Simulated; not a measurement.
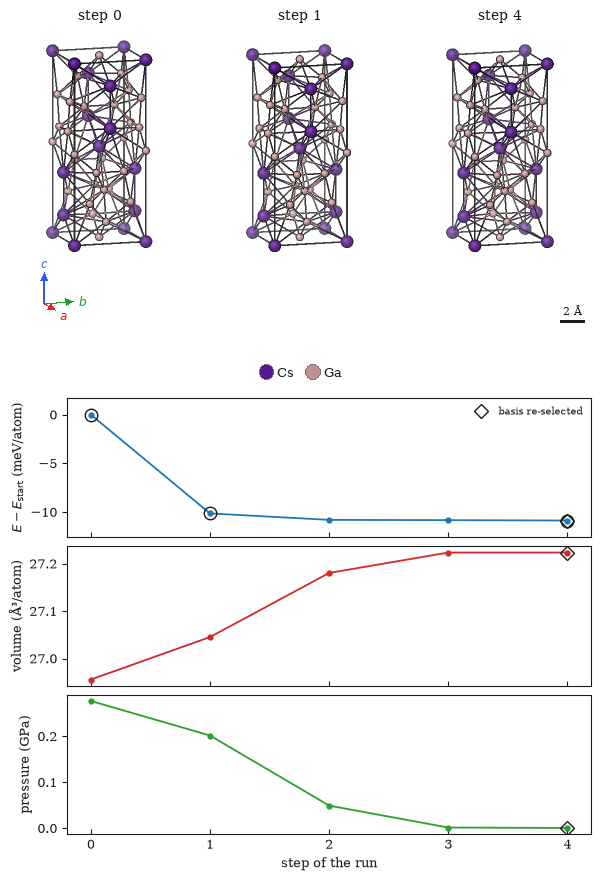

Frames of a relaxation of crystalline CsGa3 (built on the database_119 type), marked on the history of the run. Style: ball-and-stick. Shown: the conventional cell (2 times the calculation's cell), slightly off an axis. Lengths and directions refer to the drawn axes.

Case: structure reported for this formula (I-4m2, No. 119).

Method: DFT PBE, scalar-relativistic, plane waves, PAW. Set-up: plane-wave cutoff 420 eV; k-point mesh 8 × 8 × 8; occupations gaussian; smearing width 0.01 eV; no spin polarisation; cell and atoms relaxed; force threshold 0.01 eV/Å; at most 80 steps.

Q: What happens along the run?

A: The largest moves relative to the cell, 0.085 Å, are those of Cs atoms. Largest moves by element: Cs 0.085 Å, Ga 0.063 Å. Cell: a = b 6.393 → 6.496 Å (+1.6 %), c 15.829 → 15.485 Å (−2.2 %). Volume +1.0 %. Among the contacts that change: Ga–Ga 2.756 → 2.634 Å, Cs–Ga 3.979 → 3.887 Å, Cs–Cs 3.704 → 3.794 Å, Cs–Ga 3.764 → 3.831 Å. The space group stays I-4m2 (No. 119). Over 3 accepted moves (4 points after the start) the energy falls by 10.9 meV per atom. Largest force component: 0.28 eV/Å at the start, 0.0091 eV/Å at the end. The pressure goes from 0.28 to 0.00 GPa. At 1 point the geometry stayed and the basis and grid were re-selected for the new cell (energy shift of less than 0.05 meV per atom at most each time). Cost: 4.9 min on 4 threads of Arm Neoverse V2 (shared host), peak memory 1.6 GiB. From step 0 to 1: Cs and Ga atoms move most (0.05 Å), volume +0.3 %, energy −10.1 meV per atom. From step 1 to 4: Cs atoms move most (0.04 Å), volume +0.7 %, energy −0.7 meV per atom.

```json
{"step": "0", "E − E(0), meV/atom": "0.00", "largest force component, eV/Å": "0.2767", "pressure, GPa": "0.28", "volume, Å³/atom": "26.956", "note": ""}
{"step": "1", "E − E(0), meV/atom": "-10.14", "largest force component, eV/Å": "0.0938", "pressure, GPa": "0.20", "volume, Å³/atom": "27.045", "note": ""}
{"step": "2", "E − E(0), meV/atom": "-10.81", "largest force component, eV/Å": "0.0220", "pressure, GPa": "0.05", "volume, Å³/atom": "27.180", "note": ""}
{"step": "3", "E − E(0), meV/atom": "-10.84", "largest force component, eV/Å": "0.0091", "pressure, GPa": "0.00", "volume, Å³/atom": "27.223", "note": ""}
{"step": "4", "E − E(0), meV/atom": "-10.87", "largest force component, eV/Å": "0.0091", "pressure, GPa": "0.00", "volume, Å³/atom": "27.223", "note": "same geometry, new basis"}
```
